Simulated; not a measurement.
System: MoS₂, space group P-3m1 (No. 164).

Structure:
```
CELL_PARAMETERS angstrom
3.22624 0.00000 0.00000
-1.61312 2.79400 0.00000
0.00000 0.00000 6.27376
ATOMIC_POSITIONS crystal
Mo 0.00000 0.00000 0.50000
S 0.33333 0.66667 0.25340
S 0.66667 0.33333 0.74660
```

Computed with an electronic-structure code: all atoms of one element of a crystal moved along a line, all else fixed, by plane-wave density functional theory with PAW datasets, free energies less that of the undisturbed cell, pressure positive in compression; scalar-relativistic. Level: r2SCAN, no spin polarisation.

- wave cutoff: 500 eV
- k mesh: 18×18×8
- occupations: Gaussian
- smearing width: 0.15 eV
- k shift: (0, 0, 0) (mesh steps)
- start: relaxed
- moved element: S
- direction: (0, 0, 1) (Cartesian unit vector)

The points at displacement −0.15, −0.05, 0.1 and 0.2 follow from computed ones by symmetry.

Predict the energy change, force along the direction (sum over moved atoms) and pressure against displacement. The displacement takes the values −0.200, −0.150, −0.100, −0.050, 0.000, 0.050, 0.100, 0.150, 0.175, 0.200 Å.

The energy rises on both sides of the starting structure, which is therefore the lowest of these points. The energy change is 0.4323 eV/cell at displacement −0.200 Å and 0.4323 eV/cell at 0.200 Å; the lowest computed point is at displacement 0.000 Å (0.0000 eV/cell), in a single well. The force along the direction (sum over moved atoms) falls from 4.11 eV/Å at displacement −0.200 Å to −4.11 eV/Å at 0.200 Å, and changes sign near 0.000 Å. The pressure goes from 2.642 GPa at displacement −0.200 Å to 2.642 GPa at 0.200 Å, not monotonically, with a low of 0.001 GPa at 0.000 Å.

| displacement (Å) | energy change (eV/cell) | force along the direction (sum over moved atoms) (eV/Å) | pressure (GPa) |
| --- | --- | --- | --- |
| −0.200 | 0.4323 | 4.11 | 2.642 |
| −0.150 | 0.2485 | 3.22 | 1.510 |
| −0.100 | 0.1122 | 2.22 | 0.680 |
| −0.050 | 0.0283 | 1.13 | 0.172 |
| 0.000 | 0.0000 | 0.00 | 0.001 |
| 0.050 | 0.0283 | −1.13 | 0.172 |
| 0.100 | 0.1122 | −2.22 | 0.680 |
| 0.150 | 0.2485 | −3.22 | 1.510 |
| 0.175 | 0.3349 | −3.68 | 2.040 |
| 0.200 | 0.4323 | −4.11 | 2.642 |

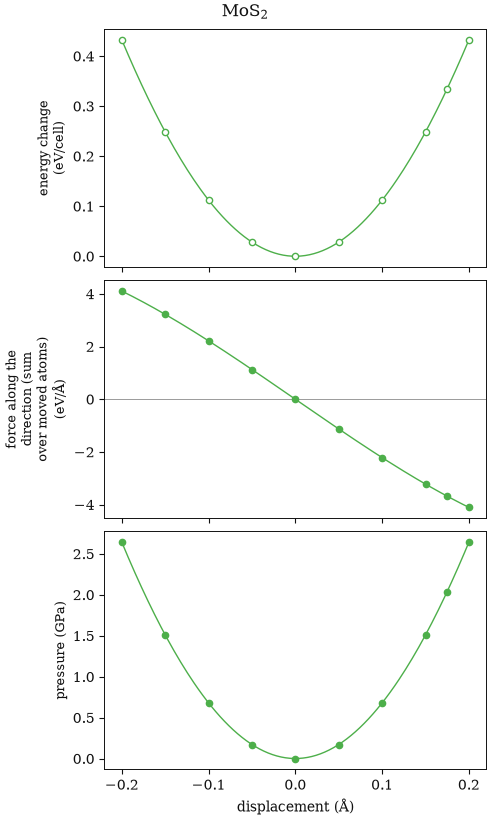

Cost: 6 of the runs behind this (r2SCAN single point; inputs of 3 atoms) needed 72 s to 2.1 min of wall time each (median 89 s), on one thread of Intel Xeon at 2.5 GHz (Skylake/Cascade Lake). Launch command: `dft run input.yaml --threads 1 --pin off --max-ram 2560MiB --backend cpu --events-out ev --progress --plain --runs-dir out`. The hosts were shared, and the program was a development build.
